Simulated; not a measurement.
## Nudged elastic band, with input and output: Al4Ga4HN8 (charge +1) (part 3 of 3)

Continued. System: Al4Ga4HN8 (defect cell, 17 atoms in the cell, total charge +1). Method: DFT PBE, scalar-relativistic, plane waves, PAW, no spin polarisation; cutoff 420 eV, 2×2×2 k-mesh, Gaussian smearing of 0.02 eV. The structure derives from a Materials Project entry. It belongs to a series of runs on one base structure; here: climbing-image band for the jump of H by 3.17 A.

Geometry of the input (Å; fractional positions):
```
1.5861  -2.7472  5.1428
1.5861  -2.7472  -5.1428
3.1722  5.4944  0.0000
Al 1.0009  -0.0102  0.4904
Al 0.4806  0.5023  0.4826
Al 1.0033  -0.0053  0.0053
Al 0.5109  0.5023  0.0053
Ga 0.9123  0.4171  0.3347
Ga 0.4179  0.9227  0.3347
Ga 0.9810  0.3595  0.8402
Ga 0.4126  0.9172  0.8294
N  0.7213  0.6071  0.3326
N  0.2258  0.1117  0.3326
N  0.7023  0.6188  0.8208
N  0.2177  0.1166  0.8340
N  0.8166  0.1798  0.4962
N  0.3051  0.6908  0.4956
N  0.8113  0.1766  0.0052
N  0.3289  0.6942  0.0052
H  0.7626  0.4930  -0.2450
```

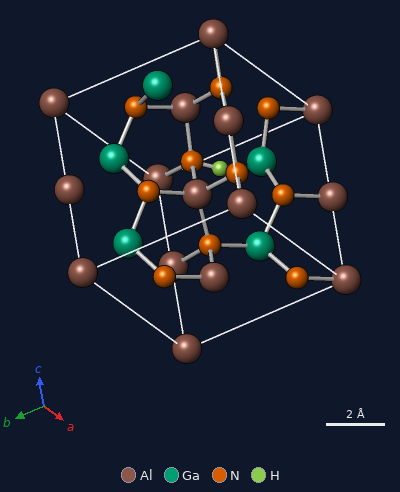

Fig. 1: The structure as given in the input (ball-and-stick view of the cell of the calculation, seen at an oblique angle).

Output, continued:
```
--- Forces (eV/Å), atoms counted from 1 ---
  atom   1  Al     0.00006505     0.00006217     0.00029691
  atom   2  Al     0.00008395     0.00002431     0.00029691
  atom   3  Al     0.00042423     0.00024205     0.00041526
  atom   4  Al    -0.00009623    -0.00005390    -0.00010100
  atom   5  Ga    -0.00033600    -0.00019363    -0.00007603
  atom   6  Ga    -0.00011418    -0.00006633    -0.00025286
  atom   7  Ga     0.00011412    -0.00011620    -0.00019912
  atom   8  Ga    -0.00004296     0.00015766    -0.00019906
  atom   9  N     -0.00008070    -0.00004616     0.00003803
  atom  10  N     -0.00028336    -0.00016369     0.00001832
  atom  11  N      0.00001998     0.00005260     0.00004694
  atom  12  N      0.00006158    -0.00001350     0.00004210
  atom  13  N      0.00015891     0.00009805    -0.00024815
  atom  14  N      0.00016397     0.00008821    -0.00024735
  atom  15  N      0.00022458     0.00012952     0.00026162
  atom  16  N     -0.00009150    -0.00005236    -0.00000528
  atom  17  H     -0.00018852    -0.00010110    -0.00016992
  max |Σ_I F_I| component: 8.29e-5 eV/Å
--- Band table (eV) ---
  k-point 0: bands = ["-6.8788", "-6.3770", "-6.3033", "-6.1864", "-6.0164", "-5.7377", "-5.6015", "-5.3368", "-4.6328", "-4.5895", "-4.5771", "-4.5327", "-4.5247", "-4.5204", "-4.5064", "-4.4911", "-4.4456", "-4.4135", "-4.3596", "-4.3497", "-4.3228", "-4.2894", "-4.2101", "-4.0786", "-3.9672", "-3.3158", "-3.1553", "-2.8526", "2.1034", "2.3227", "3.0862", "3.1471", "3.2814", "3.8802", "3.9822", "4.2816", "4.5570", "4.6484", "4.6677", "4.7366", "5.5780", "5.9287", "6.3542", "6.7120", "6.7846", "6.9912", "7.0101", "7.1033", "7.2286", "7.2796", "7.3693", "7.4682", "13.7882", "13.8562", "14.1548", "14.1902", "14.2840", "14.5414", "14.8658", "15.0491", "15.1391", "15.5007", "15.7457", "16.0751", "16.2198", "16.4566", "16.8204", "16.9552", "17.3227"]
  k-point 1: bands = ["-7.0397", "-6.2904", "-6.2336", "-6.1054", "-6.0317", "-5.7026", "-5.5439", "-5.4311", "-4.6317", "-4.5886", "-4.5764", "-4.5451", "-4.5307", "-4.5167", "-4.5005", "-4.4961", "-4.4473", "-4.4112", "-4.3591", "-4.3450", "-4.3234", "-4.3089", "-4.1829", "-3.9208", "-3.6849", "-3.5856", "-3.4780", "-2.8746", "2.0892", "2.5010", "2.9219", "3.1948", "3.2257", "3.5826", "3.7966", "3.8845", "4.7540", "5.1561", "5.5810", "5.7404", "5.9802", "5.9976", "6.1763", "6.2421", "6.3851", "6.5602", "6.7166", "6.7383", "6.8770", "6.9541", "7.6958", "7.8808", "12.9370", "13.2253", "13.5657", "13.9383", "14.0788", "14.3913", "14.8261", "15.4656", "15.9038", "16.0847", "16.2719", "16.4191", "16.5096", "16.9738", "17.0745", "17.2338", "17.4618"]
  k-point 2: bands = ["-7.1615", "-6.3507", "-6.1886", "-6.1042", "-6.0386", "-5.6532", "-5.5238", "-5.3809", "-4.6498", "-4.6228", "-4.5839", "-4.5603", "-4.5515", "-4.5060", "-4.4871", "-4.4685", "-4.4069", "-4.3905", "-4.3614", "-4.3060", "-4.2963", "-4.2692", "-4.1052", "-3.9735", "-3.8832", "-3.3638", "-3.1491", "-3.0336", "1.3386", "2.3541", "2.5905", "2.6665", "2.9196", "3.3541", "3.4993", "4.8542", "5.0157", "5.1416", "5.5023", "5.7311", "6.1509", "6.1829", "6.4420", "6.5651", "6.6959", "6.9392", "6.9598", "7.0414", "7.2085", "7.2789", "7.7356", "8.1039", "11.7474", "12.5914", "13.1244", "13.2065", "13.6582", "14.3902", "14.6404", "14.7949", "15.3485", "15.7110", "15.7654", "16.5459", "16.7759", "17.5169", "17.5900", "17.7252", "17.8695"]
  k-point 3: bands = ["-7.1588", "-6.3544", "-6.1791", "-6.0955", "-6.0332", "-5.6702", "-5.5285", "-5.3847", "-4.6498", "-4.6180", "-4.5867", "-4.5639", "-4.5603", "-4.5076", "-4.4907", "-4.4701", "-4.4071", "-4.3999", "-4.3629", "-4.3062", "-4.2964", "-4.2752", "-4.1096", "-3.9828", "-3.8869", "-3.3160", "-3.1354", "-3.0185", "1.3054", "2.3281", "2.5107", "2.6681", "2.8999", "3.3936", "3.6194", "4.9686", "5.0383", "5.0941", "5.5896", "5.7934", "6.1412", "6.1507", "6.3549", "6.4751", "6.6253", "6.8311", "6.9584", "7.0797", "7.1150", "7.2976", "7.8123", "8.0779", "11.8836", "12.7240", "13.2954", "13.3477", "13.5332", "14.1351", "14.5110", "14.5865", "15.7048", "16.0615", "16.1688", "16.3462", "16.7933", "16.8609", "17.0773", "17.6254", "18.0072"]
this run last wrote the band of iteration 10 to [file]
--- NEB band (5 images, 10 band iterations, 243 SCF iterations) ---
  forward barrier  = 0.965579 eV
  backward barrier = 0.965579 eV
  lagrangian_above_aufbau_ev (what the smearing adds, to first order; not taken off the barriers): saddle image +0.000000 eV, end points +0.000000 and +0.000000 eV
  climbing image's point = of an order that was not read
  energies are F+E_penalty+E_count in eV, relative to image 0
  image     s (Å)  Δ vs image 0  max|band force component| (eV/Å)
      0    0.0000      0.000000                                 —
      1    0.9242      0.090928                          2.684e-2
  *   2    1.8484      0.965579                          4.201e-4
      3    2.7726      0.090928                          2.396e-2
      4    3.6967      0.000000                                 —
  climbing-image geometry (image 2):
  cell:  # Å, volume = 179.2731 Å³
    - [1.5861104024, -2.7472238034, 5.1427755738]
    - [1.5861104024, -2.7472238034, -5.1427755738]
    - [3.1722208049, 5.4944476068, 0.0]
  atoms:
    - { symbol: Al, position: [0.9957682892048569, -0.01107196445175046, 0.4915416700604407] }
    - { symbol: Al, position: [0.5026137232868563, 0.49577348818317574, 0.4915417839754721] }
    - { symbol: Al, position: [1.0092367365692774, 0.02618678755633158, 0.035422924031506015] }
    - { symbol: Al, position: [0.5073282561293148, 0.4863835013264753, -0.006288678219335403] }
    - { symbol: Ga, position: [0.9193505338718699, 0.4162740863785028, 0.33562462998315157] }
    - { symbol: Ga, position: [0.42026251829482086, 0.9068557783544843, 0.3271182752068921] }
    - { symbol: Ga, position: [0.9275677715945716, 0.4053465714913292, 0.8276697673820379] }
    - { symbol: Ga, position: [0.422323042340754, 0.9001018556235583, 0.827669740759786] }
    - { symbol: N, position: [0.7229983758485913, 0.6002455781928332, 0.3232439440735305] }
    - { symbol: N, position: [0.23579949590726723, 0.10983297221346056, 0.3456324752538148] }
    - { symbol: N, position: [0.7585112407499583, 0.6274218130257552, 0.8244458133389699] }
    - { symbol: N, position: [0.19702395825767255, 0.06593441928115834, 0.8244458303792241] }
    - { symbol: N, position: [0.8163995281980527, 0.17669424956933283, 0.49385798058496394] }
    - { symbol: N, position: [0.3171637128111566, 0.6774584524061871, 0.49385791871428514] }
    - { symbol: N, position: [0.8119487388411801, 0.18825065415201436, 0.00019958591152646754] }
    - { symbol: N, position: [0.3241535822779806, 0.669186870413236, -0.006659394403638941] }
    - { symbol: H, position: [0.9698486938658185, 0.8007523937339162, -0.22939856153262683] }
```

The last band as extended XYZ (Å, eV, eV/Å):
```
17
Lattice="1.5861 -2.7472 5.1428 1.5861 -2.7472 -5.1428 3.1722 5.4944 0.0000" Properties=species:S:1:pos:R:3:forces:R:3 image=0 energy=-20393.07173
Al    3.1270   -0.0272    5.1997   -0.0016  -0.0009  -0.0004
Al    3.0901   -0.0486   -0.1115    0.0001   0.0000  -0.0028
Al    1.5996   -2.7126    5.1870   -0.0004   0.0014   0.0006
Al    1.6238   -2.7547    0.0444    0.0011  -0.0010   0.0006
Ga    3.1705   -1.8131    2.5466    0.0007  -0.0008   0.0019
Ga    3.1882   -1.8439   -2.5962   -0.0003   0.0011   0.0019
Ga    4.7917    0.9339    3.1963    0.0015   0.0009  -0.0032
Ga    4.7402    0.9041   -2.5951   -0.0017  -0.0010  -0.0010
N     3.1622   -1.8217    0.5868    0.0002   0.0002   0.0004
N     1.5906    0.9005    0.5868    0.0003   0.0001   0.0004
N     4.6991    0.8803    0.4293   -0.0005  -0.0004  -0.0026
N     3.1760    3.6640    0.5196   -0.0004  -0.0002  -0.0006
N     3.1544   -0.0114    3.2749    0.0016   0.0009   0.0031
N     3.1517   -0.0130   -1.9838    0.0004   0.0002   0.0000
N     1.5833   -2.6852    3.2640   -0.0004   0.0002  -0.0003
N     1.6394   -2.7824   -1.8786   -0.0001  -0.0004  -0.0003
H     1.2143   -4.7954    1.3865   -0.0005  -0.0001   0.0024
17
Lattice="1.5861 -2.7472 5.1428 1.5861 -2.7472 -5.1428 3.1722 5.4944 0.0000" Properties=species:S:1:pos:R:3:forces:R:3 image=1 energy=-20392.98080
Al    3.1568   -0.0015    5.1877    0.0105  -0.0011  -0.0023
Al    3.0777   -0.0292   -0.0573   -0.0153  -0.0039  -0.0042
Al    1.6758   -2.7438    5.1284    0.0004  -0.0137   0.0176
Al    1.5933   -2.7511    0.0887   -0.0030  -0.0006  -0.0105
Ga    3.1785   -1.8028    2.5693    0.0114   0.0146  -0.0043
Ga    3.1641   -1.8409   -2.5526    0.0049  -0.0122  -0.0018
Ga    4.7599    0.9604    2.8815    0.0027  -0.0235   0.0260
Ga    4.7384    0.9168   -2.5524   -0.0074   0.0138  -0.0216
N     3.1669   -1.8237    0.6048    0.0011  -0.0070  -0.0024
N     1.5936    0.9266    0.6136   -0.0017  -0.0046  -0.0057
N     4.7570    0.8061    0.5882   -0.0028   0.0232  -0.0304
N     3.1757    3.6734    0.5967    0.0221  -0.0215  -0.0082
N     3.1579    0.0066    3.2768    0.0001   0.0030   0.0046
N     3.1517   -0.0033   -1.9252   -0.0019  -0.0123   0.0010
N     1.5927   -2.6902    3.2491    0.0095  -0.0011  -0.0059
N     1.5909   -2.7706   -1.8252    0.0073   0.0052  -0.0001
H     1.5631   -5.5385    1.1846   -0.0377   0.0418   0.0482
17
Lattice="1.5861 -2.7472 5.1428 1.5861 -2.7472 -5.1428 3.1722 5.4944 0.0000" Properties=species:S:1:pos:R:3:forces:R:3 image=2 energy=-20392.10615
Al    3.1211   -0.0044    5.1780    0.0001   0.0001   0.0003
Al    3.1428   -0.0420    0.0352    0.0001   0.0000   0.0003
Al    1.7547   -2.6499    5.0556    0.0004   0.0002   0.0004
Al    1.5562   -2.7645    0.1077   -0.0001  -0.0001  -0.0001
Ga    3.1831   -1.8252    2.5872   -0.0003  -0.0002  -0.0001
Ga    3.1426   -1.8486   -2.5024   -0.0001  -0.0001  -0.0003
Ga    4.7397    0.8858    2.6857    0.0001  -0.0001  -0.0002
Ga    4.7231    0.9146   -2.4571    0.0000   0.0002  -0.0002
N     3.1242   -1.8592    0.6313   -0.0001   0.0000   0.0000
N     1.6446    0.9495    0.6478   -0.0003  -0.0002   0.0000
N     4.8136    0.7224    0.6742    0.0000   0.0001   0.0000
N     3.0324    3.8075    0.6742    0.0001   0.0000   0.0000
N     3.1418   -0.0148    3.2899    0.0002   0.0001  -0.0002
N     3.1442   -0.0190   -1.8529    0.0002   0.0001  -0.0002
N     1.5871   -2.7467    3.2075    0.0002   0.0001   0.0003
N     1.5544   -2.7655   -1.7744   -0.0001  -0.0001   0.0000
H     2.0807   -6.1247    0.8696   -0.0002  -0.0001  -0.0002
17
Lattice="1.5861 -2.7472 5.1428 1.5861 -2.7472 -5.1428 3.1722 5.4944 0.0000" Properties=species:S:1:pos:R:3:forces:R:3 image=3 energy=-20392.98080
Al    3.0997   -0.0672    5.0855   -0.0110  -0.0113  -0.0042
Al    3.1632   -0.0126    0.0449    0.0043   0.0097  -0.0023
Al    1.6339   -2.6712    5.1284   -0.0117   0.0073   0.0176
Al    1.5864   -2.7391    0.0887   -0.0020  -0.0023  -0.0106
Ga    3.2002   -1.8404    2.5693    0.0183   0.0026  -0.0043
Ga    3.1600   -1.8338   -2.5526   -0.0081   0.0104  -0.0018
Ga    4.7493    0.8980    2.5903    0.0083  -0.0133  -0.0216
Ga    4.7978    0.8948   -2.2612   -0.0191   0.0141   0.0260
N     3.1763   -1.8400    0.6048   -0.0055   0.0045  -0.0024
N     1.5993    0.9168    0.6136   -0.0048   0.0008  -0.0057
N     4.7691    0.9135    0.5967   -0.0076   0.0299  -0.0082
N     3.0766    3.7167    0.5882    0.0187  -0.0141  -0.0303
N     3.1591   -0.0161    3.2176   -0.0116   0.0045   0.0010
N     3.1708   -0.0157   -1.8659    0.0026  -0.0014   0.0046
N     1.6388   -2.7700    3.2491    0.0038   0.0088  -0.0059
N     1.5683   -2.7314   -1.8252    0.0082   0.0037  -0.0001
H     2.3296   -6.8660    1.1846    0.0174  -0.0536   0.0482
17
Lattice="1.5861 -2.7472 5.1428 1.5861 -2.7472 -5.1428 3.1722 5.4944 0.0000" Properties=species:S:1:pos:R:3:forces:R:3 image=4 energy=-20393.07173
Al    3.0891   -0.0469    5.0313    0.0001   0.0001  -0.0028
Al    3.1261   -0.0255    0.0570   -0.0016  -0.0009  -0.0004
Al    1.6228   -2.7529    5.1870    0.0011  -0.0010   0.0006
Al    1.5985   -2.7109    0.0444   -0.0004   0.0015   0.0006
Ga    3.1872   -1.8421    2.5466   -0.0003   0.0010   0.0019
Ga    3.1695   -1.8114   -2.5962    0.0008  -0.0008   0.0019
Ga    4.7392    0.9058    2.5477   -0.0017  -0.0010  -0.0010
Ga    4.7907    0.9355   -1.9465    0.0015   0.0009  -0.0032
N     3.1757   -1.8450    0.5868    0.0002   0.0001   0.0004
N     1.5751    0.9272    0.5868    0.0002   0.0002   0.0004
N     4.7611    0.9185    0.5196   -0.0004  -0.0002  -0.0006
N     3.1119    3.6294    0.4293   -0.0006  -0.0003  -0.0026
N     3.1507   -0.0113    3.1590    0.0004   0.0002   0.0000
N     3.1534   -0.0097   -1.8679    0.0016   0.0009   0.0031
N     1.6384   -2.7806    3.2640   -0.0001  -0.0005  -0.0003
N     1.5823   -2.6835   -1.8786   -0.0004   0.0002  -0.0003
H     2.7987   -7.5396    1.3865   -0.0004  -0.0004   0.0024
```

Timing: a run of the PBE path search behind this (17 atoms in its input) took 67 s on 4 threads of Arm Neoverse V1, with a peak memory of 0.85 GiB. The command was `dft run input.yaml --threads 4 --pin off --max-ram 8192MiB --backend cpu --events-out ev --progress --plain --runs-dir out`. The host was shared, and the program was a development build.
